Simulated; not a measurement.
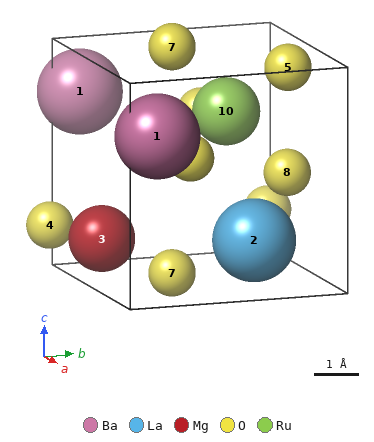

**Figure 1.** The structure (spheres-only view of the cell of the calculation, seen slightly off an axis; atoms are numbered from 1 in the order of the input). An atom can appear more than once, as a periodic image.

Density-of-states calculation, with input and output: BaLaMgRuO₆ (part 1 of 2)

The run: density-of-states calculation of BaLaMgRuO₆ (disordered cell, 10 atoms in the cell). Method and program: DFT PBEsol, scalar-relativistic, plane waves, PAW, spin-polarised.

The structure derives from a Materials Project entry. It belongs to a series of runs on one base structure; here: the glass on a finer mesh. Figures and captions count atoms from 1; the log counts them from 0 in places.

**The input**
```yaml
crystal:
  lattice:
    - [5.3470758301, 0.0, 0.0]
    - [0.0, 5.3470758301, 0.0]
    - [0.0, 0.0, 5.3470758301]
  atoms:
    - { symbol: Ba, position: [0.9676289701, 0.1371977311, 0.7496935339] }
    - { symbol: La, position: [0.8310981128, 0.6301407391, 0.2285528476] }
    - { symbol: Mg, position: [0.4154110318, 0.0787483828, 0.1927169632] }
    - { symbol: O, position: [0.0753601557, 0.9614282694, 0.193050763] }
    - { symbol: O, position: [0.6067259276, 0.8654160097, 0.9318955503] }
    - { symbol: O, position: [0.1280170359, 0.6363057143, 0.6601568644], spin: 0.14 }
    - { symbol: O, position: [0.4164475282, 0.4007546981, 0.0184038142] }
    - { symbol: O, position: [0.5658880142, 0.8766169261, 0.4587834922] }
    - { symbol: O, position: [0.6456337943, 0.4043701589, 0.5716814773] }
    - { symbol: Ru, position: [0.4513328599, 0.6370418935, 0.722715892], spin: 0.47 }
basis:
  ecutwfc: 420
kpoints:
  mp_grid: { grid: [2, 2, 2] }
hamiltonian:
  xc: pbesol
scf:
  occupations: { method: gaussian, width: 0.05 }
  lower_state_search: "off"
  n_extra_bands: 70
output:
  forces: true
  stress: true
  eigenvalues: true
  populations: true
  dos: { projected: true, de: 0.05 }
  bader: true
magnetization:
  spin_polarized: true
checkpoint:
  read: start.run
  write: ck
  compress: false
  write_wavefunctions: false
  write_every: 100000
```

Run on 8 threads of Arm Neoverse V2, 24 GiB of memory available, shared host.

Run as:
```bash
dft run input.yaml --threads 8 --pin off --max-ram 14336MiB --backend cpu --events-out ev --progress --plain --runs-dir out
```

**The program's output**
```
Warning: checkpoint.read: spin seed differs: saved a980aea5bb57…, current a61c4a6f3e2d…; the loaded state replaces the seed-built initial guess (but the starting_ns of a DFT+U solve that opens without the state's occupation matrices), so the run may converge into the producing seed's basin, or, where the symmetry group that follows from this deck's starting moments and starting_ns does not hold the saved magnetisation, lose that magnetisation at its first build. Where atoms have moved since the state was saved, this difference can also decide whether moments are moved with them. A self-consistent run of this deck without the state starts from its starting moments and, under a DFT+U term, its starting_ns
La: projections on atomic orbitals take those of the free atom [Kr 4d10] 4f0 5s2 5p6 5d1 6s2, of charge +0.00 (hamiltonian.pseudopotentials.projection_atoms); the dataset's partial waves leave at most 1.9e-5 of an orbital's norm unspanned inside its sphere
scf.n_extra_bands = 70 over 42 filled bands (N_el = 83.0): the run solves 112 bands
Engine: dft, aarch64-unknown-linux-gnu
Pseudopotentials: kind: paw
Pseudopotential: Ba, paw, valence charge 10, recommended cutoff 420 eV (normal), Ba.paw
Pseudopotential: La, paw, valence charge 11, recommended cutoff 420 eV (normal), La.paw
Pseudopotential: Mg, paw, valence charge 10, recommended cutoff 420 eV (normal), Mg.paw
Pseudopotential: O, paw, valence charge 6, recommended cutoff 420 eV (normal), O.paw
Pseudopotential: Ru, paw, valence charge 16, recommended cutoff 420 eV (normal), Ru.paw
Functional definition: PBEsol
  exchange = pbesol_x
  correlation = pbesol_c
Crystal: 10 atoms, lattice volume = 152.879 Å³
Basis set: ecut = 420 eV, 2945 PW (Γ), exchange–correlation on 72×72×72 points (8 copies of the dense FFT grid, shifted against one another)
Bands: 112, of which v1, the nominal top of the filled ones, is band 42 counted from 1 (41 counted from 0)
Symmetry: 1 space group operations
Space group: P1 (ITA 1), of the structure as read, at distance tolerance 5.3e-5 Å
Magnetic group: BNS 1.1 (UNI 1), of the structure as read, at distance tolerance 5.3e-5 Å
k-points: 8
Non-local potential: Ba, projectors of the file, l = 0: 3, l = 1: 2, l = 2: 2, l = 3: 2
Non-local potential: La, projectors of the file, l = 0: 3, l = 1: 2, l = 2: 2, l = 3: 3
Non-local potential: Mg, projectors of the file, l = 0: 3, l = 1: 2, l = 2: 1
Non-local potential: O, projectors of the file, l = 0: 2, l = 1: 2, l = 2: 1
Non-local potential: Ru, projectors of the file, l = 0: 3, l = 1: 2, l = 2: 2, l = 3: 1
PAW form: soft (Blöchl's): semilocal exchange-correlation on the pseudo side does not see the compensation charge
PAW frozen core: Ba, regenerated for the run's functional, and the local potential with it (the file was generated under x = pbe(κ = 0.804, μ = 0.2195149727645171), c = pbe(β = 0.06672455060314922))
PAW frozen core: La, regenerated for the run's functional, and the local potential with it (the file was generated under x = pbe(κ = 0.804, μ = 0.2195149727645171), c = pbe(β = 0.06672455060314922))
PAW frozen core: Mg, regenerated for the run's functional, and the local potential with it (the file was generated under x = pbe(κ = 0.804, μ = 0.2195149727645171), c = pbe(β = 0.06672455060314922))
PAW frozen core: O, regenerated for the run's functional, and the local potential with it (the file was generated under x = pbe(κ = 0.804, μ = 0.2195149727645171), c = pbe(β = 0.06672455060314922))
PAW frozen core: Ru, regenerated for the run's functional, and the local potential with it (the file was generated under x = pbe(κ = 0.804, μ = 0.2195149727645171), c = pbe(β = 0.06672455060314922))
PAW one-centre angular grid: Ba, 194 points (default); XC on 64 Gauss nodes
PAW one-centre angular grid: La, 590 points (default); XC on 64 Gauss nodes
PAW one-centre angular grid: Mg, 110 points (default); XC on 64 Gauss nodes
PAW one-centre angular grid: O, 110 points (default); XC on 64 Gauss nodes
PAW one-centre angular grid: Ru, 590 points (default); XC on 64 Gauss nodes
Initial density: read from a saved state, or passed on in memory by an earlier SCF of this step, an earlier step, the calling program or the single point that the run made first
Stability of the state it starts from, as read at its close in the collinear treatment: not read negative (Ritz values of 1 − χ₀K, real part plus size of imaginary part, from 1.0 to 1.7, by its mixing steps under no symmetry); its run was given moments
Starting moments: Σ|m| = 0.61 μB on 2 of 10 sites; this step starts from the density that it was given
Initial wavefunctions: pseudopotential atomic-orbital guess
Functional: x = pbesol(κ = 0.804, μ = 0.12345679012345678), c = pbesol(β = 0.046)
iter 1 solved again at ethr=1.87e-4 eV; its pass at ethr=3.10e-3 eV (dr2=1.55e-1 eV) is discarded
SCF iter   1: F=—  HF=-23123.445180 eV  |F-HF|=—  |Δ(HF+E_count)|=         —  Δρ=6.42e-3 (↑5.58e-3 ↓6.42e-3)  dr2=1.54e-1  dr2_m=5.44e-3  M=1.000 μB ∫|m|=1.066 μB  β_m=0.30  ethr=1.87e-4  ⟨swp⟩=8.2  Hψ=13908  notcnv=0  defer=2
preconditioner: auto → Kerker (q_TF=auto, 2.464 Å⁻¹)  [metal: Δε(μ)=0.045 eV  Ē_g=21.052 eV  σ=0.050 eV  W_gap=0.47  n_scr=32 (ndim 8)  ℏωp=23.8 eV  f_vac=0.036  D(μ)=2.44/eV (n_scr^D=18)]
spin=Collinear: Kerker preconditioning applied to the charge; magnetization (m = ρ↑ − ρ↓) channel mixes plain (no charge-response kernel on spin).
SCF iter   2: F=—  HF=-23123.423785 eV  |F-HF|=—  |Δ(HF+E_count)|=   2.14e-2  Δρ=4.27e-3 (↑3.24e-3 ↓4.27e-3)  dr2=4.73e-2  dr2_m=3.52e-3  M=1.000 μB ∫|m|=1.064 μB  β_m=0.46  ethr=1.86e-4  ⟨swp⟩=2.1  Hψ=2445  notcnv=0  defer=5
SCF iter   3: F=—  HF=-23123.415018 eV  |F-HF|=—  |Δ(HF+E_count)|=   8.77e-3  Δρ=1.75e-3 (↑1.23e-3 ↓1.75e-3)  dr2=1.03e-2  dr2_m=8.64e-4  M=1.000 μB ∫|m|=1.063 μB  β_m=0.59  ethr=5.69e-5  ⟨swp⟩=1.9  Hψ=1843  notcnv=0  defer=12
SCF iter   4: F=—  HF=-23123.413388 eV  |F-HF|=—  |Δ(HF+E_count)|=   1.63e-3  Δρ=4.56e-4 (↑3.80e-4 ↓4.56e-4)  dr2=2.30e-3  dr2_m=3.59e-5  M=1.000 μB ∫|m|=1.061 μB  β_m=0.72  ethr=1.23e-5  ⟨swp⟩=1.9  Hψ=1733  notcnv=0  defer=12
SCF iter   5: F=—  HF=-23123.413147 eV  |F-HF|=—  |Δ(HF+E_count)|=   2.41e-4  Δρ=3.19e-4 (↑3.09e-4 ↓3.19e-4)  dr2=8.76e-4  dr2_m=4.10e-6  M=1.000 μB ∫|m|=1.061 μB  β_m=0.74  ethr=2.78e-6  ⟨swp⟩=1.6  Hψ=1512  notcnv=0  defer=12
SCF iter   6: F=—  HF=-23123.413010 eV  |F-HF|=—  |Δ(HF+E_count)|=   1.36e-4  Δρ=1.39e-4 (↑1.14e-4 ↓1.39e-4)  dr2=1.86e-4  dr2_m=3.01e-6  M=1.000 μB ∫|m|=1.061 μB  β_m=0.79  ethr=1.06e-6  ⟨swp⟩=2.0  Hψ=1661  notcnv=0  defer=12
SCF iter   7: F=—  HF=-23123.412995 eV  |F-HF|=—  |Δ(HF+E_count)|=   1.50e-5  Δρ=6.91e-5 (↑6.34e-5 ↓6.91e-5)  dr2=3.38e-5  dr2_m=8.86e-7  M=1.000 μB ∫|m|=1.061 μB  β_m=0.86  ethr=2.25e-7  ⟨swp⟩=1.6  Hψ=1415  notcnv=0  defer=12
SCF iter   8: F=—  HF=-23123.412994 eV  |F-HF|=—  |Δ(HF+E_count)|=   8.04e-7  Δρ=7.72e-5 (↑5.37e-5 ↓7.72e-5)  dr2=2.45e-5  dr2_m=6.19e-7  M=1.000 μB ∫|m|=1.061 μB  β_m=0.73  ethr=4.07e-8  ⟨swp⟩=2.1  Hψ=1965  notcnv=0  defer=336
SCF iter   9: F=—  HF=-23123.412992 eV  |F-HF|=—  |Δ(HF+E_count)|=   2.64e-6  Δρ=1.60e-5 (↑1.33e-5 ↓1.60e-5)  dr2=1.52e-6  dr2_m=4.80e-8  M=1.000 μB ∫|m|=1.061 μB  β_m=0.86  ethr=2.95e-8  ⟨swp⟩=1.6  Hψ=1460  notcnv=0  defer=397
SCF iter  10: F=—  HF=-23123.412992 eV  |F-HF|=—  |Δ(HF+E_count)|=   3.69e-7  Δρ=1.11e-5 (↑9.44e-6 ↓1.11e-5)  dr2=7.49e-7  dr2_m=1.23e-8  M=1.000 μB ∫|m|=1.061 μB  β_m=0.84  ethr=1.84e-9  ⟨swp⟩=2.2  Hψ=1705  notcnv=0  defer=397
SCF iter  11: F=—  HF=-23123.412992 eV  |F-HF|=—  |Δ(HF+E_count)|=   4.46e-9  Δρ=6.31e-6 (↑5.32e-6 ↓6.31e-6)  dr2=2.42e-7  dr2_m=2.90e-9  M=1.000 μB ∫|m|=1.061 μB  β_m=0.78  ethr=9.03e-10  ⟨swp⟩=1.7  Hψ=1384  notcnv=0  defer=397
SCF iter  12: F=-23123.412992 eV  HF=-23123.412992 eV  |F-HF|=2.57e-8  |Δ(HF+E_count)|=   1.10e-8  Δρ=2.48e-6 (↑2.46e-6 ↓2.48e-6)  dr2=5.48e-8  dr2_m=6.59e-10  M=1.000 μB ∫|m|=1.061 μB  ethr=1.20e-10  ⟨swp⟩=10.1  Hψ=9012  notcnv=0
SCF 1 converged in 12 iterations: F = -23123.412992 eV  dr2 = 5.48e-8
  greatest PAW one-centre occupation: 1.000 electrons in one spin orbital (limit 2), on the Mg atom at site 2 (counted from 0), in its partial waves of l = 0
```

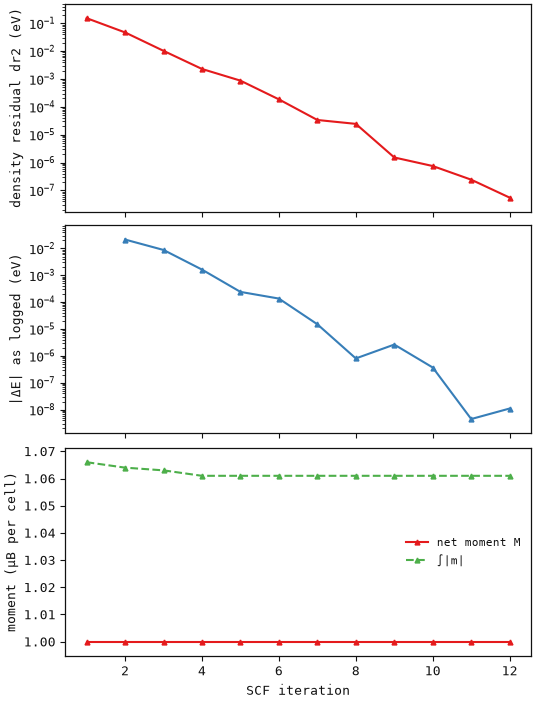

**Figure 2.** Convergence of the self-consistent field: density residual dr2, size of the energy change and magnetic moment against the SCF iteration. The residual falls at every step. The net moment stays at 1.0 μB per cell.

```
SCF converged after 12 iterations
Magnetization: 1.0000 μB (42.0000 up, 41.0000 down)
Absolute magnetization: 1.0598 μB (∫|ρ↑−ρ↓|, with the PAW one-centre terms)
Spin contamination: 0.0020 ħ² per cell (⟨S²⟩ above its minimum at these occupations)
Per-site moments (μB) at R_I (Å): [(0.0041310659369171955, 1.0029132326260084), (0.004827278227581809, 0.9112262731503784), (0.0011945259977609232, 0.7934239104311067), (0.009889427517298455, 0.7934239104311067), (0.005805801693330205, 0.7642502975256492), (0.11964659597014819, 0.7263562199627781), (0.06280811343593519, 0.8076309023655062), (0.06088070232633968, 0.8082861136689878), (0.013916614111461756, 0.7470036626508977), (0.40977473083989513, 0.7263562199627781)]
Free energy (F): -23123.412992 eV
Harris-Foulkes:  -23123.412992 eV  (|F-HF|=2.57e-8)
Internal energy: -23123.409251 eV  (E = F + TS)
E sigma→0 (E₀):  -23123.411122 eV
Entropy (-TS):   -0.003741 eV (-0.374 meV/atom)
Fermi energy:    9.623254 eV
--- Per-component energies (eV) ---
  E_band       = -666.529778
  E_kinetic    = 1998.340075
  E_local      = -7157.036722  (includes V_loc(G=0)·N_el)
  E_nonlocal   = 887.833550
  E_hartree    = 2643.312770
  E_xc         = -960.775394
  E_vxc        = -1119.924975  (∫ρ·V_xc dr)
  E_paw        = -15062.524677  (= ΣΔE_a)
  E_vpaw       = -562.385344  (= ΣTr[D̂ρ^β])
  E_aug_tail   = 0.014404  (compensation charges beyond the density's cutoff)
  E_ewald      = -5473.418085
  E_core_change = 0.844828  (= ΣΔE_core)
  E_smearing   = -0.003741  (= −TS)
  E_closure    = 0.000000  (closes the sum)
  Σ components = -23123.412992   (vs F -23123.412992, Δ=0.00e0)
--- Forces (eV/Å), atoms counted from 1 ---
  atom   1  Ba     0.65533865    -0.80291104    -0.40794057
  atom   2  La     0.39059226     0.10659900     0.20961316
  atom   3  Mg    -0.09912034    -0.12332922    -0.02905114
  atom   4  O     -0.60985242     0.72576880     0.04703298
  atom   5  O     -0.12166983     0.08832418     0.26175141
  atom   6  O     -0.74295329    -0.07550197    -0.03304875
  atom   7  O      0.35668900     0.17863577     0.08894939
  atom   8  O      0.30736873    -0.02661849    -0.21328535
  atom   9  O     -0.18243680     0.03224028    -0.33946989
  atom  10  Ru     0.04606862    -0.10309667     0.41555420
  max |Σ_I F_I| component: 1.11e-4 eV/Å
--- Stress (GPa, compression-positive) ---
       -1.108177      -2.590003       0.168306
       -2.590004       1.530110      -1.220811
        0.168305      -1.220809       2.339546
  P = ⅓ Tr σ = 0.9205 GPa (9.205 kbar)
--- Band table (eV; the first three rows and the last of 16) ---
```

The PBEsol single point behind this (10 atoms in its input) needed 13 s of wall time on 8 threads of Arm Neoverse V2. The machine was shared, so the time is rough. The program was a development build.
